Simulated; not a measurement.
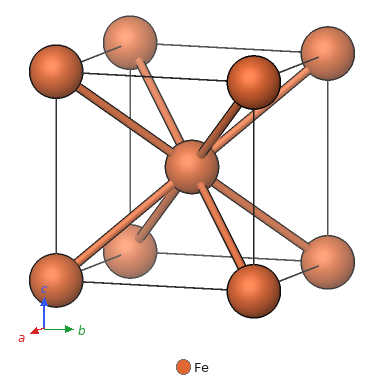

System: Fe, space group Im-3m (No. 229). The picture shows the conventional cell.

Structure:
```cif
data_structure
_symmetry_space_group_name_H-M 'P 1'
_symmetry_Int_Tables_number 1
_cell_length_a 2.4795
_cell_length_b 2.4795
_cell_length_c 2.4795
_cell_angle_alpha 109.471
_cell_angle_beta 109.471
_cell_angle_gamma 109.471
_cell_volume 11.73
loop_
_atom_site_label
_atom_site_type_symbol
_atom_site_fract_x
_atom_site_fract_y
_atom_site_fract_z
_atom_site_occupancy
Fe1 Fe 0.00000 0.00000 0.00000 1
```

Method: periodic Kohn-Sham DFT of a crystal at fixed atoms, scaled to the stated factor times the given cell; pressure positive in compression. Level: r2SCAN, collinear spin. The state reached is ferromagnetic.

| setting | value |
| --- | --- |
| method | all-electron LAPW |
| relativity | scalar |
| k mesh | 16×16×16 |
| occupations | Fermi–Dirac |
| smearing width | 0.08 eV |
| basis error target | 1 (meV/atom) |
| nucleus | Gaussian |

V(given) is 11.73 Å³/atom.

Describe the result: the pressure and cell moment against V/V(given). The V/V(given) takes the values 0.941, 0.970, 1.000, 1.030, 1.060.

The pressure falls from 13.1 GPa at V/V(given) 0.941 to −8.1 GPa at 1.060, and changes sign near 1.001. The cell moment rises from 2.571 μB at V/V(given) 0.941 to 2.722 μB at 1.060. The volume at zero pressure from a fit of the pressures is 11.8 Å³/atom. The bulk modulus from that fit is 174 GPa.

```json
{"V/V(given)": "0.941", "pressure (GPa)": "13.1", "cell moment (μB)": "2.571"}
{"V/V(given)": "0.970", "pressure (GPa)": "6.0", "cell moment (μB)": "2.596"}
{"V/V(given)": "1.000", "pressure (GPa)": "0.2", "cell moment (μB)": "2.629"}
{"V/V(given)": "1.030", "pressure (GPa)": "-4.4", "cell moment (μB)": "2.671"}
{"V/V(given)": "1.060", "pressure (GPa)": "-8.1", "cell moment (μB)": "2.722"}
```

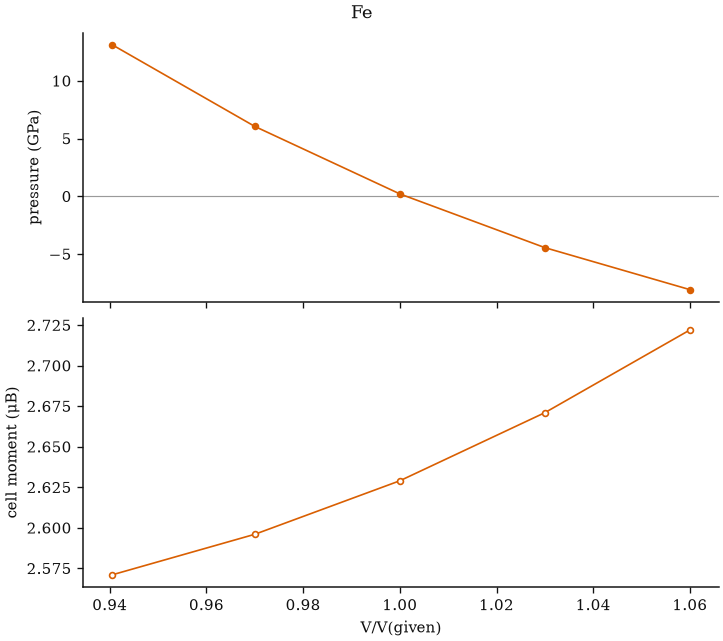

Note: the moment on Fe can depend on the start.

Timing: 5 timed runs behind this took 21 to 22 s of wall time each (median 22 s), on one thread (processor not recorded). The program was a development build.
